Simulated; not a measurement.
# ZrN (Fm-3m): convergence with k mesh

Aim: find how far k mesh must go before the results for ZrN settle, at LDA. This setting moves, with any that are tied to it; all else stays.

Program: an electronic-structure code. These are calculated values, not measurements. Logs are shortened: lines on timing, memory, paths and dates and some standing lists are left out, and cuts for length are marked.

## Step 1: The structure

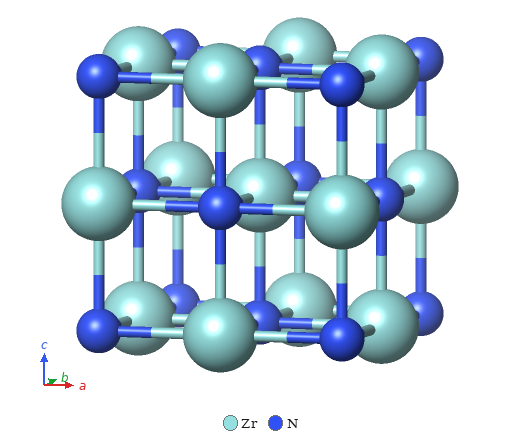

The structure, seen slightly off an axis (zirconium light teal, nitrogen blue).

## Step 2: With k mesh 2 × 2 × 2

Contents of input.yaml:

```yaml
crystal:
  lattice:
    - [0.0, 2.3, 2.3]
    - [2.3, 0.0, 2.3]
    - [2.3, 2.3, 0.0]
  atoms:
    - { symbol: Zr, position: [0.5, 0.5, 0.5] }
    - { symbol: "N", position: [0.0, 0.0, 0.0] }
kpoints:
  mp_grid: { grid: [2, 2, 2] }
scf:
  occupations: { method: fermi_dirac, width: 0.05 }
hamiltonian:
  xc: lda
  pseudopotentials: { kind: all_electron, lapw: { basis_error: 0.001 } }
output:
  forces: true
  stress: true
  eigenvalues: true
```

Potentials or basis: all-electron LAPW, scalar-relativistic.

Launch:

```sh
dft run input.yaml --threads 1 --pin off --max-ram 3072MiB --backend cpu --events-out ev --progress --plain --runs-dir out
```

The log of the run:

```text
Warning: RAYON_NUM_THREADS=1 ignored (pool sized by the plan → 1); use --threads N
LAPW: plane waves up to 8.567 Å⁻¹, error target 1.0e-3 eV per atom; small_component_spin mean_spin; N in spheres of 1.058 Å, 7 of its electrons in bands, Dirac shells []; Zr in spheres of 1.242 Å, 30 of its electrons in bands, Dirac shells [] (how accurate: hamiltonian.pseudopotentials.lapw.basis_error, Limitations)
Engine: dft, aarch64-unknown-linux-gnu
Pseudopotentials: kind: all_electron
Pseudopotential: Zr, LAPW, valence charge 30, lapw/all_electron/scalar/gaussian/Zr, Koelling and Harmon's equation, gaussian nucleus
Pseudopotential: N, LAPW, valence charge 7, lapw/all_electron/scalar/gaussian/N, Koelling and Harmon's equation, gaussian nucleus
Functional definition: SPW92
  exchange = slater_x
  correlation = pw_c
Crystal: 2 atoms, lattice volume = 24.334 Å³
Basis set: ecut = 279.6342146870727 eV, 259 PW (Γ), exchange–correlation at level 2
Bands: 23, of which v1, the nominal top of the filled ones, is band 19 counted from 1 (18 counted from 0)
Symmetry: 48 space group operations
Space group: Fm-3m (ITA 225), of the structure as read, at distance tolerance 2.9e-5 Å
k-points: 3 of 8
Non-local potential: Zr, projectors of the file, none
Non-local potential: N, projectors of the file, none
Initial density: superposition of atomic densities (chi_scale 0.1, normalization cell, long waves kept (reshape's long-wave potential 0.00 eV rms))
Initial wavefunctions: plane waves of lowest kinetic energy (no species holds an atomic orbital)
Functional: x = slater, c = lda
iter 1 solved again at ethr=1.36e-2 eV; its pass at ethr=1.00e-1 eV (dr2=5.03e0 eV) is discarded
SCF iter   1: F=—  HF=-99307.516272 eV  |F-HF|=—  |Δ(HF+E_count)|=         —  Δρ=1.24e-1  dr2=5.03e0  ethr=1.36e-2  ⟨swp⟩=2.0  Hψ=461  notcnv=0
preconditioner: auto → none  [insulator: Δε(μ)=3.189 eV  Ē_g=19.891 eV  σ=0.050 eV  W_gap=0.67  n_scr=14 (ndim 8)  ℏωp=29.2 eV  f_vac=0.000  D(μ)=3.33/eV (n_scr^D=58)  ε∞_Penn≈3.1]
SCF iter   2: F=—  HF=-99305.867582 eV  |F-HF|=—  |Δ(HF+E_count)|=    1.65e0  Δρ=8.81e-2  dr2=2.39e0  ethr=1.36e-2  ⟨swp⟩=3.0  Hψ=198  notcnv=0
SCF iter   3: F=—  HF=-99304.937353 eV  |F-HF|=—  |Δ(HF+E_count)|=   9.30e-1  Δρ=3.25e-2  dr2=3.56e-1  ethr=6.46e-3  ⟨swp⟩=2.3  Hψ=191  notcnv=0
SCF iter   4: F=—  HF=-99305.010192 eV  |F-HF|=—  |Δ(HF+E_count)|=         —  Δρ=3.17e-2  dr2=3.33e-1  ethr=9.61e-4  ⟨swp⟩=3.0  Hψ=229  notcnv=0
the basis was enlarged: its passes take 49.8 KiB over the memory plan, 1 of 1 planned eigensolver slots
SCF iter   5: F=—  HF=-99304.902648 eV  |F-HF|=—  |Δ(HF+E_count)|=   1.08e-1  Δρ=2.42e-2  dr2=1.95e-1  ethr=8.99e-4  ⟨swp⟩=2.0  Hψ=189  notcnv=0
iter 6 solved again at ethr=2.35e-5 eV; its pass at ethr=5.28e-4 eV (dr2=8.69e-3 eV) is discarded
SCF iter   6: F=—  HF=-99304.815017 eV  |F-HF|=—  |Δ(HF+E_count)|=   8.76e-2  Δρ=5.13e-3  dr2=8.69e-3  ethr=2.35e-5  ⟨swp⟩=2.0  Hψ=348  notcnv=0
SCF iter   7: F=—  HF=-99304.810955 eV  |F-HF|=—  |Δ(HF+E_count)|=   4.06e-3  Δρ=8.73e-4  dr2=2.53e-4  ethr=2.35e-5  ⟨swp⟩=2.0  Hψ=206  notcnv=0
SCF iter   8: F=—  HF=-99304.810839 eV  |F-HF|=—  |Δ(HF+E_count)|=   1.16e-4  Δρ=6.31e-6  dr2=8.12e-9  ethr=6.85e-7  ⟨swp⟩=2.0  Hψ=206  notcnv=0
SCF iter   9: F=-99304.810839 eV  HF=-99304.810839 eV  |F-HF|=6.25e-8  |Δ(HF+E_count)|=   6.70e-8  Δρ=1.13e-5  dr2=4.27e-8  ethr=2.19e-11  ⟨swp⟩=3.7  Hψ=234  notcnv=0
SCF 1 converged in 9 iterations: F = -99304.810839 eV  dr2 = 4.27e-8
SCF converged after 9 iterations
Free energy (F): -99304.810839 eV
Harris-Foulkes:  -99304.810839 eV  (|F-HF|=6.25e-8)
Internal energy: -99304.786969 eV  (E = F + TS)
E sigma→0 (E₀):  -99304.798904 eV
Entropy (-TS):   -0.023869 eV (-11.935 meV/atom)
Fermi energy:    18.267252 eV
--- Per-component energies (eV) ---
  E_band       = -4740.878398
  E_kinetic    = 102480.352920
  E_xc         = -3181.956704
  E_electrostatic = -198603.183185  (all electrons and nuclei)
  E_smearing   = -0.023869  (= −TS)
  E_closure    = 0.000000  (closes the sum)
  E_atoms      = -99283.684314  (free atoms, spherical and without spin; not in F)
  Σ components = -99304.810839   (vs F -99304.810839, Δ=0.00e0)
  Basis errors (estimates in eV, not in F): energy 3.2e-4 per atom: plane waves 2.9e-4 (1.6e-4 summed), levels above the bands 4.3e-33, relativity 9.2e-9, radial functions 3.2e-5, core shells 9.0e-14; eigenvalues (radial functions only) 9.0e-7; not estimated: angular momenta, meshes, grids; target (lapw.basis_error) 1.0e-3; muffin-tin radii N 1.058 Å, Zr 1.242 Å
--- Forces (eV/Å), atoms counted from 1 ---
  atom   1  Zr    -0.00000000    -0.00000000     0.00000000
  atom   2  N      0.00000000    -0.00000000    -0.00000000
  max |Σ_I F_I| component: 3.78e-31 eV/Å
--- Stress (GPa, compression-positive) ---
      -12.875140       0.000000      -0.000000
        0.000000     -12.875140       0.000000
       -0.000000       0.000000     -12.875140
  P = ⅓ Tr σ = -12.8751 GPa (-128.751 kbar)
--- Band table (eV) ---
  k-point 0: bands = ["-379.6742", "-353.8934", "-293.2674", "-293.2674", "-293.2674", "-151.0882", "-151.0882", "-151.0858", "-151.0858", "-151.0858", "-30.9257", "-8.5702", "-8.5702", "-8.5702", "3.3438", "16.8478", "16.8478", "16.8478", "18.3019", "18.3019", "18.3019", "20.2594", "20.2594"]
  k-point 1: bands = ["-379.6742", "-353.8934", "-293.2674", "-293.2674", "-293.2674", "-151.0882", "-151.0882", "-151.0858", "-151.0858", "-151.0858", "-30.7923", "-9.6517", "-8.6632", "-8.6632", "5.6462", "11.4759", "13.5586", "13.5586", "21.7454", "21.7454", "21.9726", "23.6389", "26.5958"]
  k-point 2: bands = ["-379.6742", "-353.8934", "-293.2674", "-293.2674", "-293.2674", "-151.0882", "-151.0882", "-151.0858", "-151.0858", "-151.0858", "-30.7494", "-9.4515", "-8.9108", "-8.9108", "3.9665", "14.7027", "15.3097", "16.2693", "16.2693", "22.0087", "23.1018", "23.1018", "23.7963"]
```

Wall time 1.2 s (1 thread of Arm Neoverse V2, shared host); peak memory 0.21 GiB.

What came out:

| Item | Value |
| --- | --- |
| Free energy | -99304.8108 eV |
| Pressure | -12.9 GPa |
| Band gap on the k mesh | none (metal or under the smearing width) |

## Step 3: With k mesh 4 × 4 × 4

Edit input.yaml of step 2 so:

```diff
@@ -9,3 +9,3 @@
 kpoints:
-  mp_grid: { grid: [2, 2, 2] }
+  mp_grid: { grid: [4, 4, 4] }
 scf:
```

Potentials or basis: all-electron LAPW, scalar-relativistic.

Launch:

```sh
dft run input.yaml --threads 1 --pin off --max-ram 3072MiB --backend cpu --events-out ev --progress --plain --runs-dir out
```

Run time: 2 s. Hardware: 1 thread of Arm Neoverse V2, shared host; peak memory 0.22 GiB.

What came out:

```
Free energy            : -99304.8652 eV
Pressure               : -12.3 GPa
Band gap on the k mesh : none (metal or under the smearing width)
```

## Step 4: With k mesh 5 × 5 × 5

Edit input.yaml of step 3 so:

```diff
@@ -9,3 +9,3 @@
 kpoints:
-  mp_grid: { grid: [4, 4, 4] }
+  mp_grid: { grid: [5, 5, 5] }
 scf:
```

Launch:

```sh
dft run input.yaml --threads 1 --pin off --max-ram 3072MiB --backend cpu --events-out ev --progress --plain --runs-dir out
```

Wall time 2.2 s (1 thread of Arm Neoverse V2, shared host); peak memory 0.22 GiB.

What came out:

- Free energy: -99304.8946 eV
- Pressure: -12.7 GPa
- Band gap on the k mesh: none (metal or under the smearing width)

## Step 5: With k mesh 6 × 6 × 6

Edit input.yaml of step 4 so:

```diff
@@ -9,3 +9,3 @@
 kpoints:
-  mp_grid: { grid: [5, 5, 5] }
+  mp_grid: { grid: [6, 6, 6] }
 scf:
```

Launch:

```sh
dft run input.yaml --threads 1 --pin off --max-ram 3072MiB --backend cpu --events-out ev --progress --plain --runs-dir out
```

It took 3 s on 1 thread of Arm Neoverse V2, shared host; peak memory 0.23 GiB.

Results:

| Item | Value |
| --- | --- |
| Free energy | -99304.9110 eV |
| Pressure | -12.8 GPa |
| Band gap on the k mesh | none (metal or under the smearing width) |

## Step 6: With k mesh 8 × 8 × 8

Edit input.yaml of step 5 so:

```diff
@@ -9,3 +9,3 @@
 kpoints:
-  mp_grid: { grid: [6, 6, 6] }
+  mp_grid: { grid: [8, 8, 8] }
 scf:
```

Potentials or basis: all-electron LAPW, scalar-relativistic.

Launch:

```sh
dft run input.yaml --threads 1 --pin off --max-ram 3072MiB --backend cpu --events-out ev --progress --plain --runs-dir out
```

It took 4.5 s on 1 thread of Arm Neoverse V2, shared host; peak memory 0.26 GiB.

What came out:

```yaml
Free_energy: -99304.8635 eV
Pressure: -12.3 GPa
Band_gap_on_the_k_mesh: none (metal or under the smearing width)
```

## Step 7: With k mesh 10 × 10 × 10

Edit input.yaml of step 6 so:

```diff
@@ -9,3 +9,3 @@
 kpoints:
-  mp_grid: { grid: [8, 8, 8] }
+  mp_grid: { grid: [10, 10, 10] }
 scf:
```

Launch:

```sh
dft run input.yaml --threads 1 --pin off --max-ram 3072MiB --backend cpu --events-out ev --progress --plain --runs-dir out
```

Wall time 7.1 s (1 thread of Arm Neoverse V2, shared host); peak memory 0.29 GiB.

Results:

```yaml
Free_energy: -99304.8786 eV
Pressure: -12.6 GPa
Band_gap_on_the_k_mesh: none (metal or under the smearing width)
```

## Step 8: With k mesh 12 × 12 × 12

Edit input.yaml of step 7 so:

```diff
@@ -9,3 +9,3 @@
 kpoints:
-  mp_grid: { grid: [10, 10, 10] }
+  mp_grid: { grid: [12, 12, 12] }
 scf:
```

Launch:

```sh
dft run input.yaml --threads 1 --pin off --max-ram 3072MiB --backend cpu --events-out ev --progress --plain --runs-dir out
```

Wall time 8.7 s (1 thread of Arm Neoverse V2, shared host); peak memory 0.32 GiB.

The run converged. Its results:

```yaml
Free_energy: -99304.8877 eV
Pressure: -12.6 GPa
Band_gap_on_the_k_mesh: none (metal or under the smearing width)
```

## Step 9: With k mesh 14 × 14 × 14

Edit input.yaml of step 8 so:

```diff
@@ -9,3 +9,3 @@
 kpoints:
-  mp_grid: { grid: [12, 12, 12] }
+  mp_grid: { grid: [14, 14, 14] }
 scf:
```

Potentials or basis: all-electron LAPW, scalar-relativistic.

Launch:

```sh
dft run input.yaml --threads 1 --pin off --max-ram 3072MiB --backend cpu --events-out ev --progress --plain --runs-dir out
```

It took 16 s on 1 thread of Arm Neoverse V2, shared host; peak memory 0.39 GiB.

It converged, with:

```
Free energy            : -99304.8787 eV
Pressure               : -12.5 GPa
Band gap on the k mesh : none (metal or under the smearing width)
```

## Step 10: The series at a glance

```
      k mesh  energy less the tightest run, at zero smearing (meV/atom)  pressure (GPa)  SCF cycles  CPU time (s)  peak memory (GiB)
   2 × 2 × 2                                                      38.10          -12.88           9           1.2               0.21
   4 × 4 × 4                                                       8.74          -12.30           9             2               0.22
   5 × 5 × 5                                                      -6.29          -12.66           9           2.2               0.22
   6 × 6 × 6                                                     -16.94          -12.77           9             3               0.23
   8 × 8 × 8                                                       8.33          -12.34           9           4.5               0.26
10 × 10 × 10                                                      -0.22          -12.56          10           7.1               0.29
12 × 12 × 12                                                      -5.66          -12.64           7           8.7               0.32
14 × 14 × 14                                                       0.00          -12.54          10            16               0.39
```

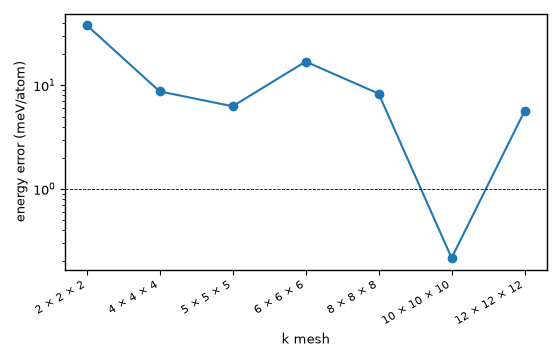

Size of the energy error against the tightest run, which is left out; errors under 0.01 meV/atom are drawn at 0.01, and the dashed line marks 1 meV/atom.

Not settled before the last step: the energy (to 1 meV/atom), the pressure (to 0.1 GPa). Meshes of other sizes hit other points, so gaps and Fermi surfaces needn't settle smoothly. The tightest run that finished is the yardstick and may itself not be fully converged.
